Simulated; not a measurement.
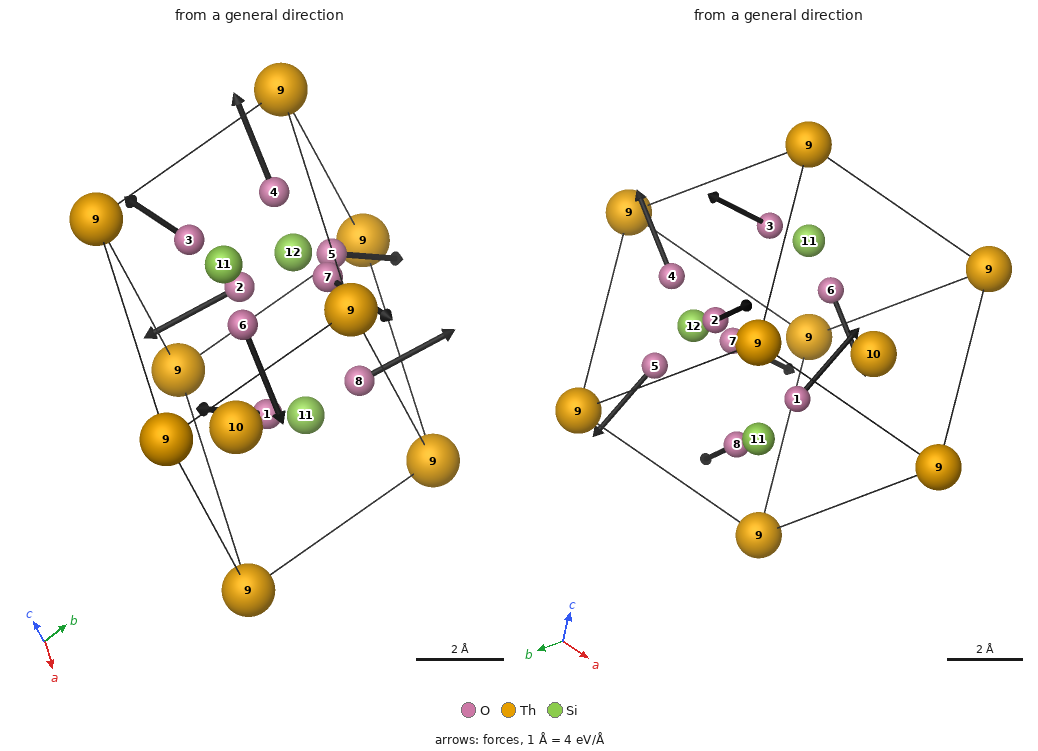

The image is a spheres-only drawing of a crystal, viewed from two general directions. The edges of the simulation cell are marked. The arrows are the computed forces on the atoms.

System: ThSiO$_{4}$. Computational set-up: unnamed code, DFT, PAW plane waves, PBE, a basis cut at 420 eV, k-grid 6×6×6, Fermi-Dirac smearing of 0.1 eV, no spin polarisation.

**Are the atoms in equilibrium?**

No. The atoms still feel forces of up to about 8.9 eV/Å, far above a usual threshold of 0.01 to 0.03 eV/Å.

Shown is a structure as deposited in the Crystallography Open Database, scaled to 97.3 % of the listed volume, as it stood before any relaxation. A calculation with the program used it as input.

Timing: the run behind this (12 atoms in its input) took 1.8 min (wall time) on one thread (processor not recorded). The program was a development build.
